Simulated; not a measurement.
**TiAl: a changed input and its effect**

System: TiAl (P1, 6 atoms in the cell).
Method of run 1: DFT PBEsol, scalar-relativistic, plane waves, PAW, PAW set soft_1, no spin polarisation.

The structure derives from a Materials Project entry. Text and figures count atoms from 1; the logs count them from 0 in places.

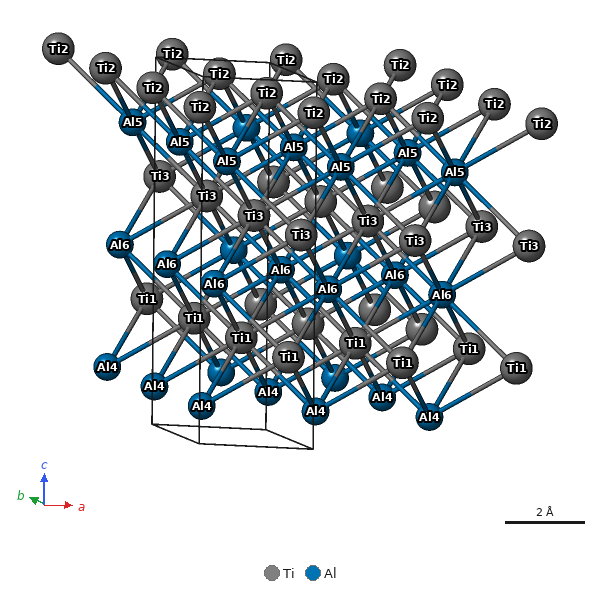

Fig. 1: The structure as given in the input (ball-and-stick view of the cell of the calculation, set on other vectors, repeated 3 × 3 × 1, seen slightly off an axis; atoms are numbered from 1 in the order of the input). An atom can appear more than once, as a periodic image. Near neighbours in the periodic cell (some may lie outside the picture): Ti has 8 Al at 2.73 Å; Ti has 6 Al at 2.12 to 2.73 Å; Al has 6 Ti at 2.12 to 2.73 Å; Al has 8 Ti at 2.73 Å.

### Input, run 1
```yaml
crystal:
  lattice:
    - [0.0, -3.156075106, 0.0]
    - [0.0, 0.0, -3.156075106]
    - [9.4682253181, -0.2630062588, -1.0520250353]
  atoms:
    - { symbol: Ti, position: [-0.0625, -0.25, 0.75] }
    - { symbol: Ti, position: [-0.0069444444, -0.0277777778, 0.0833333333] }
    - { symbol: Ti, position: [-0.0347222222, -0.1388888889, 0.4166666667] }
    - { symbol: Al, position: [0.4236111111, 0.1944444444, 0.9166666667] }
    - { symbol: Al, position: [0.4791666667, 0.4166666667, 0.25] }
    - { symbol: Al, position: [0.4513888889, 0.3055555556, 0.5833333333] }
basis:
  ecutwfc: 520.0
kpoints:
  mp_grid: { grid: [14, 14, 5] }
hamiltonian:
  xc: pbesol
  pseudopotentials: { kind: paw, paw: { folder: soft_1 } }
scf:
  occupations: { method: gaussian, width: 0.15 }
output:
  forces: true
  stress: true
  eigenvalues: true
```

Command:
```bash
dft run input.yaml --threads 2 --pin off --max-ram 4096MiB --backend cpu --events-out ev --progress --plain --runs-dir out
```

Hardware: 2 threads of Arm Neoverse V1, 24 GiB of memory available, shared host.

### Output, shortened to warnings, some set-up lines, iterations and results (run 1)
```
Warning: [file] the record states the generating functional pbe (its physics header spells it `PBE`), which answers neither for hamiltonian.xc's functional nor for the pbesol family's — results may be inconsistent (PPs are generated against a specific XC)
Warning: [file] the record states the generating functional pbe (its physics header spells it `PBE`), which answers neither for hamiltonian.xc's functional nor for the pbesol family's — results may be inconsistent (PPs are generated against a specific XC)
Basis set: ecut = 520 eV, 2523 PW (Γ), exchange–correlation on 48×48×144 points (8 copies of the dense FFT grid, shifted against one another)
Symmetry: 1 space group operations
k-points: 492 of 980 (time reversal used)
Initial density: superposition of atomic densities (chi_scale 0.1, normalization cell, long waves kept (reshape's long-wave potential 0.00 eV rms))
[...]
SCF iter   1: F=—  HF=-8996.068732 eV  |F-HF|=—  |Δ(HF+E_count)|=         —  Δρ=5.71e-2  dr2=8.03e0  ethr=3.10e-3  ⟨swp⟩=5.4  Hψ=54662  notcnv=0
SCF iter   2: F=—  HF=-8995.375894 eV  |F-HF|=—  |Δ(HF+E_count)|=   6.93e-1  Δρ=2.68e-2  dr2=1.83e0  ethr=3.10e-3  ⟨swp⟩=2.5  Hψ=24555  notcnv=0  defer=206
SCF iter   3: F=—  HF=-8995.145243 eV  |F-HF|=—  |Δ(HF+E_count)|=   2.31e-1  Δρ=6.88e-3  dr2=7.02e-2  ethr=3.10e-3  ⟨swp⟩=2.4  Hψ=18724  notcnv=0  defer=183
SCF iter   4: F=—  HF=-8995.122598 eV  |F-HF|=—  |Δ(HF+E_count)|=   2.26e-2  Δρ=1.98e-3  dr2=5.80e-3  ethr=1.56e-4  ⟨swp⟩=2.3  Hψ=19586  notcnv=0  defer=161
SCF iter   5: F=—  HF=-8995.120405 eV  |F-HF|=—  |Δ(HF+E_count)|=   2.19e-3  Δρ=5.85e-4  dr2=3.18e-4  ethr=1.29e-5  ⟨swp⟩=2.0  Hψ=19442  notcnv=0  defer=159
SCF iter   6: F=—  HF=-8995.120330 eV  |F-HF|=—  |Δ(HF+E_count)|=   7.50e-5  Δρ=1.18e-4  dr2=9.11e-6  ethr=7.06e-7  ⟨swp⟩=2.9  Hψ=26487  notcnv=0  defer=157
SCF iter   7: F=—  HF=-8995.120304 eV  |F-HF|=—  |Δ(HF+E_count)|=   2.63e-5  Δρ=2.61e-5  dr2=5.71e-7  ethr=2.02e-8  ⟨swp⟩=2.2  Hψ=23793  notcnv=0  defer=156
SCF iter   8: F=-8995.120304 eV  HF=-8995.120304 eV  |F-HF|=1.07e-8  |Δ(HF+E_count)|=   1.18e-7  Δρ=5.14e-6  dr2=2.06e-8  ethr=2.22e-10  ⟨swp⟩=6.7  Hψ=57623  notcnv=0
SCF 1 converged in 8 iterations: F = -8995.120304 eV  dr2 = 2.06e-8
SCF converged after 8 iterations
Free energy (F): -8995.120304 eV
Harris-Foulkes:  -8995.120304 eV  (|F-HF|=1.07e-8)
Internal energy: -8995.051071 eV  (E = F + TS)
E sigma→0 (E₀):  -8995.085687 eV
Entropy (-TS):   -0.069233 eV (-11.539 meV/atom)
Fermi energy:    11.376830 eV
--- Per-component energies (eV) ---
  E_band       = -479.535305
  E_kinetic    = 918.657009
  E_local      = -3231.595132  (includes V_loc(G=0)·N_el)
  E_nonlocal   = 222.309496
  E_hartree    = 1335.758921
  E_xc         = -460.610490
  E_vxc        = -526.313736  (∫ρ·V_xc dr)
  E_paw        = -4424.828688  (= ΣΔE_a)
  E_vpaw       = -534.106648  (= ΣTr[D̂ρ^β])
  E_aug_tail   = -0.000082  (compensation charges beyond the density's cutoff)
  E_ewald      = -3355.217676
  E_core_change = 0.475571  (= ΣΔE_core)
  E_smearing   = -0.069233  (= −TS)
  E_closure    = 0.000000  (closes the sum)
  Σ components = -8995.120304   (vs F -8995.120304, Δ=0.00e0)
--- Forces (eV/Å), atoms counted from 1 ---
  atom   1  Ti     0.31030014    -0.07601457    -0.01872696
  atom   2  Ti     4.04388445     2.51117005     2.39140312
  atom   3  Ti     0.16624958     0.05973807    -0.02416207
  atom   4  Al    -4.49287935    -2.49781125    -2.36311688
  atom   5  Al     0.00278689    -0.01665973     0.02094877
  atom   6  Al    -0.03036141     0.01955574    -0.00635847
  max |Σ_I F_I| component: 2.17e-5 eV/Å
--- Stress (GPa, compression-positive) ---
       13.447170       7.241596       6.445054
        7.241597       8.640957       3.825219
        6.445054       3.825218      -2.036569
  P = ⅓ Tr σ = 6.6839 GPa (66.839 kbar)
```

The input of run 2 differs as follows (lines with − go, lines with + come):
```diff
-basis:
-  ecutwfc: 520.0
+  hubbard: { sites: [{ species: Ti, l: d, u_eff: 3.0 }], double_counting: fll }
```

How does run 2 compare with run 1?

The total energies belong to different models, so their difference says nothing on which is more stable or more accurate. The pressure goes from 6.68 to 9.78 GPa. The largest force goes from 5.658 to 5.705 eV/Å. The SCF takes 12 iterations against 8. The plane waves at Γ go from 2523 to 1849.

### Output, shortened to warnings, some set-up lines, iterations and results (run 2)
```
Warning: [file] the record states the generating functional pbe (its physics header spells it `PBE`), which answers neither for hamiltonian.xc's functional nor for the pbesol family's — results may be inconsistent (PPs are generated against a specific XC)
Warning: [file] the record states the generating functional pbe (its physics header spells it `PBE`), which answers neither for hamiltonian.xc's functional nor for the pbesol family's — results may be inconsistent (PPs are generated against a specific XC)
Basis set: ecut = 420 eV, 1849 PW (Γ), exchange–correlation on 48×48×128 points (8 copies of the dense FFT grid, shifted against one another)
Symmetry: 1 space group operations
k-points: 492 of 980 (time reversal used)
Initial density: superposition of atomic densities (chi_scale 0.1, normalization cell, long waves of neutral atoms under a Hubbard term (reshape's long-wave potential 0.00 eV rms, cloud 2.81 Å wide))
[...]
SCF iter   1: F=—  HF=-8986.649005 eV  |F-HF|=—  |Δ(HF+E_count)|=         —  Δρ=7.07e-2  dr2=1.01e1  ethr=3.10e-3  ⟨swp⟩=5.6  Hψ=55696  notcnv=0
SCF iter   2: F=—  HF=-8985.820997 eV  |F-HF|=—  |Δ(HF+E_count)|=   8.28e-1  Δρ=3.74e-2  dr2=2.57e0  ethr=3.10e-3  ⟨swp⟩=3.0  Hψ=35134  notcnv=0  defer=187
SCF iter   3: F=—  HF=-8985.885362 eV  |F-HF|=—  |Δ(HF+E_count)|=   6.44e-2  Δρ=2.27e-2  dr2=1.03e0  ethr=3.10e-3  ⟨swp⟩=3.3  Hψ=30303  notcnv=0  defer=118
SCF iter   4: F=—  HF=-8985.983010 eV  |F-HF|=—  |Δ(HF+E_count)|=   9.76e-2  Δρ=1.46e-2  dr2=2.81e-1  ethr=2.29e-3  ⟨swp⟩=2.8  Hψ=22568  notcnv=0  defer=153
SCF iter   5: F=—  HF=-8985.987350 eV  |F-HF|=—  |Δ(HF+E_count)|=   4.34e-3  Δρ=8.31e-3  dr2=1.13e-1  ethr=6.25e-4  ⟨swp⟩=2.1  Hψ=19341  notcnv=0  defer=193
SCF iter   6: F=—  HF=-8985.987301 eV  |F-HF|=—  |Δ(HF+E_count)|=   4.92e-5  Δρ=4.78e-3  dr2=5.47e-2  ethr=2.51e-4  ⟨swp⟩=2.2  Hψ=20103  notcnv=0  defer=221
SCF iter   7: F=—  HF=-8985.984424 eV  |F-HF|=—  |Δ(HF+E_count)|=   2.88e-3  Δρ=1.01e-3  dr2=1.75e-3  ethr=1.22e-4  ⟨swp⟩=1.4  Hψ=14841  notcnv=0  defer=223
SCF iter   8: F=—  HF=-8985.984324 eV  |F-HF|=—  |Δ(HF+E_count)|=   1.00e-4  Δρ=2.97e-4  dr2=1.40e-4  ethr=3.88e-6  ⟨swp⟩=2.0  Hψ=16447  notcnv=0  defer=226
SCF iter   9: F=—  HF=-8985.984326 eV  |F-HF|=—  |Δ(HF+E_count)|=   2.31e-6  Δρ=8.32e-5  dr2=9.44e-6  ethr=3.11e-7  ⟨swp⟩=2.0  Hψ=16318  notcnv=0  defer=226
SCF iter  10: F=—  HF=-8985.984336 eV  |F-HF|=—  |Δ(HF+E_count)|=   9.95e-6  Δρ=3.51e-5  dr2=2.29e-6  ethr=2.10e-8  ⟨swp⟩=2.0  Hψ=17906  notcnv=0  defer=225
SCF iter  11: F=—  HF=-8985.984337 eV  |F-HF|=—  |Δ(HF+E_count)|=   3.92e-7  Δρ=1.25e-5  dr2=2.19e-7  ethr=5.09e-9  ⟨swp⟩=2.0  Hψ=17256  notcnv=0  defer=225
SCF iter  12: F=-8985.984337 eV  HF=-8985.984337 eV  |F-HF|=1.94e-9  |Δ(HF+E_count)|=   5.91e-8  Δρ=5.12e-6  dr2=1.18e-8  ethr=2.22e-10  ⟨swp⟩=7.6  Hψ=54351  notcnv=0
SCF 1 converged in 12 iterations: F = -8985.984337 eV  dr2 = 1.18e-8
SCF converged after 12 iterations
Free energy (F): -8985.984337 eV
Harris-Foulkes:  -8985.984337 eV  (|F-HF|=1.94e-9)
Internal energy: -8985.934340 eV  (E = F + TS)
E sigma→0 (E₀):  -8985.959338 eV
Entropy (-TS):   -0.049997 eV (-8.333 meV/atom)
Fermi energy:    11.620362 eV
--- Per-component energies (eV) ---
  E_band       = -483.554495
  E_kinetic    = 916.293796
  E_local      = -3219.318128  (includes V_loc(G=0)·N_el)
  E_nonlocal   = 220.742600
  E_hartree    = 1326.648277
  E_xc         = -460.747396
  E_vxc        = -526.435104  (∫ρ·V_xc dr)
  E_hubbard    = 8.816306  (on-site DFT+U / exact-exchange correction)
  E_vhub       = 3.942447  (the Hubbard potential's part of the band-sum identity)
  E_paw        = -4423.627449  (= ΣΔE_a)
  E_vpaw       = -532.072334  (= ΣTr[D̂ρ^β])
  E_aug_tail   = -0.000241  (compensation charges beyond the density's cutoff)
  E_ewald      = -3355.217676
  E_core_change = 0.475571  (= ΣΔE_core)
  E_smearing   = -0.049997  (= −TS)
  E_closure    = -0.000000  (closes the sum)
  Σ components = -8985.984337   (vs F -8985.984337, Δ=0.00e0)
--- Forces (eV/Å), atoms counted from 1 ---
  atom   1  Ti     0.13066430    -0.13068016    -0.08219646
  atom   2  Ti     4.25903910     2.53835374     2.52466388
  atom   3  Ti     0.22285749     0.07955920    -0.03688849
  atom   4  Al    -4.54570698    -2.49734315    -2.37540698
  atom   5  Al    -0.06495352    -0.01496446    -0.03468406
  atom   6  Al    -0.00194927     0.02502775     0.00450026
  max |Σ_I F_I| component: 4.89e-5 eV/Å
--- Stress (GPa, compression-positive) ---
       16.598747       7.494899       6.435841
        7.494900      12.629548       3.252873
        6.435841       3.252874       0.114825
  P = ⅓ Tr σ = 9.7810 GPa (97.810 kbar)
Occupation matrices written to [file]
```

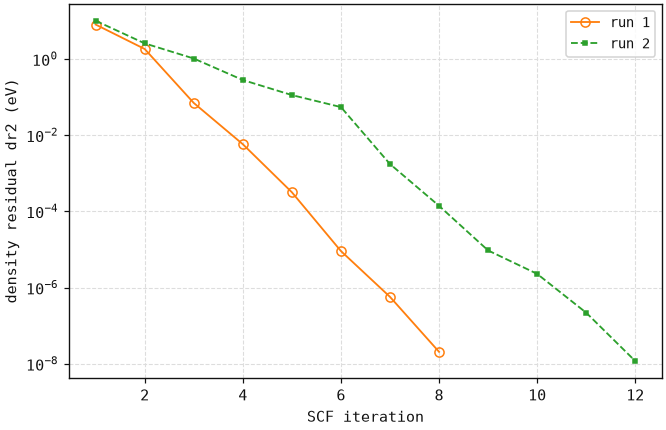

Fig. 2: Convergence of the two runs: density residual dr2 against the SCF iteration. Run 1 takes 8 iterations in all, and run 2 takes 12.

### The two runs side by side

| quantity | run 1 | run 2 |
| --- | --- | --- |
| outcome | converged | converged |
| free energy per atom (eV) | −1499.1867 | −1497.6641 |
| energy per atom, smearing taken to zero (eV) | −1499.1809 | −1497.6599 |
| gap on the mesh (eV) | 0.00 | 0.00 |
| pressure (GPa) | 6.68 | 9.78 |
| largest force (eV/Å) | 5.658 | 5.705 |
| SCF iterations | 8 | 12 |
| irreducible k-points | 492 | 492 |
| plane waves at Γ | 2523 | 1849 |
| wall time (shared host) | 85 s | 1.7 min |

For both runs: Warnings: the PAW datasets were made with another functional.
